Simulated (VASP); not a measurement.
## Geometry relaxation, with input and output: InSe (part 1 of 2)

InSe (R3m, 4 atoms in the cell), computed with Kohn-Sham DFT of a periodic cell, PBE, VASP PAW PBE potentials, recommended (VASP 6.6.1).

The structure derives from an entry of the Crystallography Open Database. The run did not end well.

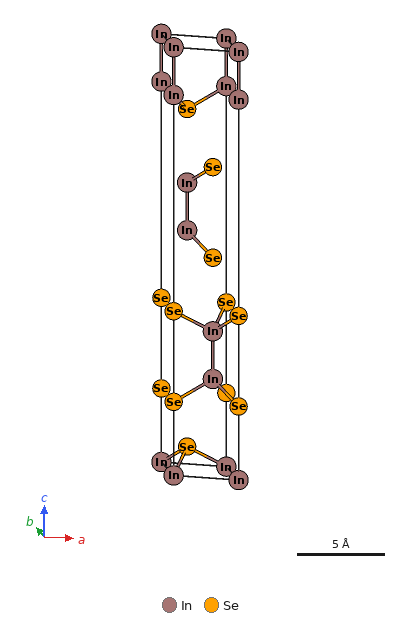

The structure as given in the input (ball-and-stick view of the cell 3 times as large as that of the calculation, set on its symmetry axes, seen slightly off an axis).

## Outcome

```tsv
quantity	value
outcome	stopped at the time limit
space group (tolerance 0.01 Å)	R3m (160)
hardware	1 thread of Intel Xeon (Granite Rapids), 64 GiB of memory available, shared host
wall time	51 min
```

The run was cut off by its time limit, so the output is incomplete.

## INCAR
```
SYSTEM = InSe
PREC     = Accurate       ! precision mode
ENCUT    = 600            ! plane-wave cutoff, eV
EDIFF    = 1E-6           ! SCF threshold, eV
ISMEAR   = 0              ! smearing method
SIGMA    = 0.03           ! smearing width, eV
LREAL    = .FALSE.        ! projectors in reciprocal space
LASPH    = .TRUE.         ! aspherical terms in the spheres
NELM     = 80             ! most SCF steps
ALGO     = Normal         ! electronic algorithm
ISIF     = 3              ! what is computed and relaxed
LWAVE    = .FALSE.        ! write WAVECAR
LCHARG   = .FALSE.        ! write CHGCAR
GGA      = PE             ! functional
IBRION   = 2              ! ionic algorithm
NSW      = 90             ! ionic steps
EDIFFG   = -0.01          ! ionic threshold
```

## KPOINTS
```
regular mesh
0
G
  9 9 8
  0 0 0
```

## POSCAR
```
InSe
1.0
    2.0000000000      1.1547005384      8.4400000000
   -2.0000000000      1.1547005384      8.4400000000
    0.0000000000     -2.3094010768      8.4400000000
In Se
2 2
Direct
    0.0000000000      0.0000000000      0.0000000000
    0.1114000000      0.1114000000      0.1114000000
    0.6165000000      0.6165000000      0.6165000000
    0.8281000000      0.8281000000      0.8281000000
```

Run as:
```bash
cat potpaw_PBE.64/In_d/POTCAR potpaw_PBE.64/Se/POTCAR > POTCAR
mpirun -np 1 vasp_std > vasp.out
```

## OSZICAR
```
N       E                     dE             d eps       ncg     rms          rms(c)
DAV:   1     0.348894980129E+03    0.34889E+03   -0.19092E+04  8510   0.201E+03
DAV:   2     0.267513853848E+02   -0.32214E+03   -0.31754E+03  8657   0.453E+02
DAV:   3    -0.129107449170E+02   -0.39662E+02   -0.38936E+02 10945   0.165E+02
DAV:   4    -0.145163145239E+02   -0.16056E+01   -0.16034E+01  9656   0.358E+01
DAV:   5    -0.145843691135E+02   -0.68055E-01   -0.68046E-01 13839   0.693E+00    0.666E+00
DAV:   6    -0.141516160692E+02    0.43275E+00   -0.10844E+00 11772   0.173E+01    0.409E+00
DAV:   7    -0.141373801480E+02    0.14236E-01   -0.41007E-01 12415   0.484E+00    0.124E+00
DAV:   8    -0.141363028954E+02    0.10773E-02   -0.34153E-02 13392   0.228E+00    0.624E-01
DAV:   9    -0.141376014675E+02   -0.12986E-02   -0.58630E-03 10907   0.567E-01    0.161E-01
DAV:  10    -0.141376173592E+02   -0.15892E-04   -0.34360E-04 13620   0.170E-01    0.792E-02
DAV:  11    -0.141377527472E+02   -0.13539E-03   -0.25129E-04 10648   0.133E-01    0.282E-02
DAV:  12    -0.141377472697E+02    0.54775E-05   -0.18379E-05 12513   0.468E-02    0.135E-02
DAV:  13    -0.141377514061E+02   -0.41363E-05   -0.11017E-05 10031   0.248E-02    0.725E-03
DAV:  14    -0.141377514932E+02   -0.87145E-07   -0.25194E-06  8857   0.180E-02
   1 F= -.14137751E+02 E0= -.14137751E+02  d E =-.141378E+02
       N       E                     dE             d eps       ncg     rms          rms(c)
DAV:   1    -0.158354148974E+02   -0.16977E+01   -0.55677E+01 10309   0.136E+02    0.781E+00
DAV:   2    -0.144631620798E+02    0.13723E+01   -0.38819E+00 10561   0.322E+01    0.313E+00
DAV:   3    -0.141848758586E+02    0.27829E+00   -0.11619E+00 10928   0.174E+01    0.925E-01
DAV:   4    -0.141826775556E+02    0.21983E-02   -0.72068E-02  9292   0.219E+00    0.614E-01
DAV:   5    -0.141786861100E+02    0.39914E-02   -0.77497E-03 14185   0.896E-01    0.520E-01
DAV:   6    -0.141779759144E+02    0.71020E-03   -0.13574E-03 12354   0.351E-01    0.195E-01
DAV:   7    -0.141779254920E+02    0.50422E-04   -0.37269E-04 10435   0.202E-01    0.548E-02
DAV:   8    -0.141779323525E+02   -0.68604E-05   -0.40359E-05 10353   0.641E-02    0.319E-02
DAV:   9    -0.141779327743E+02   -0.42180E-06   -0.88509E-06  9032   0.236E-02
   2 F= -.14177933E+02 E0= -.14177933E+02  d E =-.401813E-01
       N       E                     dE             d eps       ncg     rms          rms(c)
DAV:   1    -0.144144780956E+02   -0.23655E+00   -0.64183E+00 10428   0.401E+01    0.307E+00
DAV:   2    -0.142231054456E+02    0.19137E+00   -0.57135E-01 10652   0.139E+01    0.107E+00
DAV:   3    -0.141939676787E+02    0.29138E-01   -0.11893E-01 10912   0.566E+00    0.433E-01
DAV:   4    -0.141937136000E+02    0.25408E-03   -0.89524E-03  9629   0.672E-01    0.291E-01
DAV:   5    -0.141933629174E+02    0.35068E-03   -0.83528E-04 12420   0.430E-01    0.211E-01
DAV:   6    -0.141933217890E+02    0.41128E-04   -0.37555E-04 11504   0.181E-01    0.689E-02
DAV:   7    -0.141933287186E+02   -0.69296E-05   -0.51108E-05 10771   0.632E-02    0.316E-02
DAV:   8    -0.141933278599E+02    0.85874E-06   -0.78193E-06  8773   0.195E-02
   3 F= -.14193328E+02 E0= -.14193328E+02  d E =-.555764E-01
       N       E                     dE             d eps       ncg     rms          rms(c)
DAV:   1    -0.141935916834E+02   -0.26296E-03   -0.85115E-03 10568   0.152E+00    0.108E-01
DAV:   2    -0.141933439001E+02    0.24778E-03   -0.70509E-04 10778   0.471E-01    0.383E-02
DAV:   3    -0.141933050484E+02    0.38852E-04   -0.16189E-04 10928   0.213E-01    0.150E-02
DAV:   4    -0.141933066520E+02   -0.16037E-05   -0.11622E-05  9318   0.252E-02    0.107E-02
DAV:   5    -0.141933074811E+02   -0.82908E-06   -0.71626E-07  5921   0.133E-02
   4 F= -.14193307E+02 E0= -.14193307E+02  d E =-.555560E-01
       N       E                     dE             d eps       ncg     rms          rms(c)
DAV:   1    -0.142055783942E+02   -0.12272E-01   -0.48290E-01 11396   0.875E+00    0.605E-01
```

## Parts of OUTCAR
```
SYSTEM = InSe
   PREC = Accurate
   ENCUT = 600
   EDIFF = 1E-6
   ISMEAR = 0
   LREAL = .FALSE.
   LASPH = .TRUE.
   NELM = 80
   ISIF = 3
   GGA = PE
   IBRION = 2
   NSW = 90
   EDIFFG = -0.01

 ion  position               nearest neighbor table
   1  0.000  0.000  0.000-   3 2.64   3 2.64   3 2.64   2 2.82
   2  0.111  0.111  0.111-   4 2.63   4 2.63   4 2.63   1 2.82
   3  0.617  0.617  0.617-   1 2.64   1 2.64   1 2.64
   4  0.828  0.828  0.828-   2 2.63   2 2.63   2 2.63

  LATTYP: Found a trigonal (rhomboedric) cell.
 ALAT       =     8.7502533297
 COS(alpha) =     0.8955162542

  Lattice vectors:

 A1 = (   2.0000000000,   1.1547005384,   8.4400000000)
 A2 = (  -2.0000000000,   1.1547005384,   8.4400000000)
 A3 = (   0.0000000000,  -2.3094010768,   8.4400000000)

Analysis of symmetry for initial positions (statically):
=====================================================================
 Subroutine PRICEL returns:
 Original cell was already a primitive cell.

 Routine SETGRP: Setting up the symmetry group for a
 trigonal (rhombohedral) supercell.

 Subroutine GETGRP returns: Found  6 space group operations
 (whereof  6 operations were pure point group operations)
 out of a pool of 12 trial point group operations.

The static configuration has the point symmetry C_3v.

Analysis of symmetry for dynamics (positions and initial velocities):
=====================================================================
 Subroutine PRICEL returns:
 Original cell was already a primitive cell.

 Routine SETGRP: Setting up the symmetry group for a
 trigonal (rhombohedral) supercell.

 Subroutine GETGRP returns: Found  6 space group operations
 (whereof  6 operations were pure point group operations)
 out of a pool of 12 trial point group operations.

The dynamic configuration has the point symmetry C_3v.

 Subroutine INISYM returns: Found  6 space group operations
 (whereof  6 operations are pure point group operations),
 and found     1 'primitive' translations

----------------------------------------------------------------------------------------

                                     Primitive cell

  volume of cell :     116.9481

  direct lattice vectors                    reciprocal lattice vectors
     2.000000000  1.154700538  8.440000000     0.250000000  0.144337567  0.039494471
    -2.000000000  1.154700538  8.440000000    -0.250000000  0.144337567  0.039494471
     0.000000000 -2.309401077  8.440000000     0.000000000 -0.288675135  0.039494471

  length of vectors
     8.750253330  8.750253330  8.750253330     0.291364285  0.291364285  0.291364285

  position of ions in fractional coordinates (direct lattice)
     0.000000000  0.000000000  0.000000000
     0.111400000  0.111400000  0.111400000
     0.616500000  0.616500000  0.616500000
     0.828100000  0.828100000  0.828100000

  ion indices of the primitive-cell ions
   primitive index   ion index
                 1           1
                 2           2
                 3           3
                 4           4

----------------------------------------------------------------------------------------

 KPOINTS: regular mesh

Automatic generation of k-mesh.
 Grid dimensions read from file:
 generate k-points for:    9    9    8

 Generating k-lattice:

  Cartesian coordinates                     Fractional coordinates (reciprocal lattice)
     0.027777778  0.016037507  0.004388275     0.111111111  0.000000000 -0.000000000
    -0.027777778  0.016037507  0.004388275     0.000000000  0.111111111 -0.000000000
     0.000000000 -0.036084392  0.004936809     0.000000000  0.000000000  0.125000000

  Length of vectors
     0.032373809  0.032373809  0.036420536

  Shift w.r.t. Gamma in fractional coordinates (k-lattice)
     0.000000000  0.000000000  0.000000000

 -----------------------------------------------------------------------------
|                                                                             |
|           W    W    AA    RRRRR   N    N  II  N    N   GGGG   !!!           |
|           W    W   A  A   R    R  NN   N  II  NN   N  G    G  !!!           |
|           W    W  A    A  R    R  N N  N  II  N N  N  G       !!!           |
|           W WW W  AAAAAA  RRRRR   N  N N  II  N  N N  G  GGG   !            |
|           WW  WW  A    A  R   R   N   NN  II  N   NN  G    G                |
|           W    W  A    A  R    R  N    N  II  N    N   GGGG   !!!           |
|                                                                             |
|     Your reciprocal lattice and k-lattice belong to different lattice       |
|     classes:                                                                |
|                                                                             |
|        The reciprocal lattice is rhombohedral (trigonal),                   |
|        whereas your k-lattice is base-centered monoclinic.                  |
|                                                                             |
|     Results are often still useful ...                                      |
|                                                                             |
 -----------------------------------------------------------------------------

 WARNING: IBZKPT: internal override: KBLOWUP is changed to .FALSE.
      ... skipping the blow-up phase ...

 Subroutine IBZKPT returns following result:
 ===========================================

 Found    185 irreducible k-points:

 Following reciprocal coordinates:
            Coordinates               Weight
  0.000000  0.000000  0.000000      1.000000
  0.111111 -0.000000  0.000000      4.000000
  0.222222 -0.000000  0.000000      4.000000
  0.333333 -0.000000  0.000000      4.000000
  0.444444 -0.000000  0.000000      4.000000
  0.111111  0.111111  0.000000      2.000000
  0.222222  0.111111  0.000000      4.000000
  0.333333  0.111111  0.000000      4.000000
  0.444444  0.111111  0.000000      4.000000
 -0.444444  0.111111  0.000000      4.000000
 -0.333333  0.111111  0.000000      4.000000
 -0.222222  0.111111 -0.000000      4.000000
 -0.111111  0.111111  0.000000      2.000000
  0.222222  0.222222  0.000000      2.000000
  0.333333  0.222222  0.000000      4.000000
  0.444444  0.222222  0.000000      4.000000
 -0.444444  0.222222 -0.000000      4.000000
 -0.333333  0.222222  0.000000      4.000000
 -0.222222  0.222222  0.000000      2.000000
  0.333333  0.333333  0.000000      2.000000
  0.444444  0.333333  0.000000      4.000000
 -0.444444  0.333333 -0.000000      4.000000
 -0.333333  0.333333  0.000000      2.000000
  0.444444  0.444444  0.000000      2.000000
 [... further k-points ...]
   k-points           NKPTS =    185   k-points in BZ     NKDIM =    185   number of bands    NBANDS=     23
   number of dos      NEDOS =    301   number of ions     NIONS =      4
   total plane-waves  NPLWV = 343000
   dimension x,y,z NGX =    70 NGY =   70 NGZ =   70
   dimension x,y,z NGXF=   140 NGYF=  140 NGZF=  140
   ions per type =               2   2
   NGX,Y,Z   is equivalent  to a cutoff of  13.30, 13.30, 13.30 a.u.
   NGXF,Y,Z  is equivalent  to a cutoff of  26.60, 26.60, 26.60 a.u.
 SYSTEM =  InSe
   PREC   = accura    normal or accurate (medium, high low for compatibility)
   ISTART =      0    job   : 0-new  1-cont  2-samecut
   ICHARG =      2    charge: 1-file 2-atom 10-const
   ISPIN  =      1    spin polarized calculation?
   LNONCOLLINEAR =      F non collinear calculations
   LSORBIT =      F    spin-orbit coupling
   LASPH  =      T    aspherical Exc in radial PAW
   ENCUT  =  600.0 eV  44.10 Ry    6.64 a.u.  17.48 17.48 17.48*2*pi/ulx,y,z
   NELM   =     80;   NELMIN=  2; NELMDL= -5     # of ELM steps
   EDIFF  = 0.1E-05   stopping-criterion for ELM
   LREAL  =      F    real-space projection
   EDIFFG = -.1E-01   stopping-criterion for IOM
   NSW    =     90    number of steps for IOM
   IBRION =      2    ionic relax: 0-MD 1-quasi-New 2-CG
   NFREE  =      1    steps in history (QN), initial steepest desc. (CG)
   ISIF   =      3    stress and relaxation
   ISYM   =      2    0-nonsym 1-usesym 2-fastsym
   POTIM  = 0.5000    time-step for ionic-motion
   TEBEG  =    0.0;   TEEND  =   0.0 temperature during run
   PSTRESS=    0.0 pullay stress
   NELECT =      38.0000    total number of electrons
   NUPDOWN=      -1.0000    fix difference up-down
   EMIN   =  10.00;   EMAX   =-10.00  energy-range for DOS
   EFERMI =   0.00;   METHOD = LEGACY
   ISMEAR =     0;   SIGMA  =   0.03  broadening in eV -4-tet -1-fermi 0-gaus
   EFERMI_NEDOS =   21; number of points for ismear=-14 and -15
   IALGO  =     38    algorithm
   IMIX   =      4    mixing-type and parameters
     AMIX     =   0.40;   BMIX     =  1.00
     AMIX_MAG =   1.60;   BMIX_MAG =  1.00
  volume/ion in A,a.u.               =      29.24       197.30
  Fermi-wavevector in a.u.,A,eV,Ry     =   1.125481  2.126852 17.234615  1.266709
  Thomas-Fermi vector in A             =   2.262159
   LORBIT       =      0    0 simple, 1 ext, 2 COOP (PROOUT), +10 PAW based schemes
   GGA     = PE    functional components
   LHFCALC =     F    Hartree Fock is set to
   AEXX    =    0.0000 exact exchange contribution
   IVDW    =     0    specifies the selected vdW correction
   LEPSILON=     F    determine dielectric tensor
   LRPA    =     F    only Hartree local field effects (RPA)
 conjugate gradient relaxation of ions
 non-spin polarized calculation
 Gauss-broadening in eV      SIGMA  =   0.03
  energy-cutoff  :      600.00
  volume of cell :      116.95
 maximum number of plane-waves:      3926
 NGX is ok and might be reduce to    70
   NGX = 35   NGY = 35   NGZ = 35

--------------------------------------- Ionic step        1  -------------------------------------------

 number of electron      37.9999998 magnetization
```
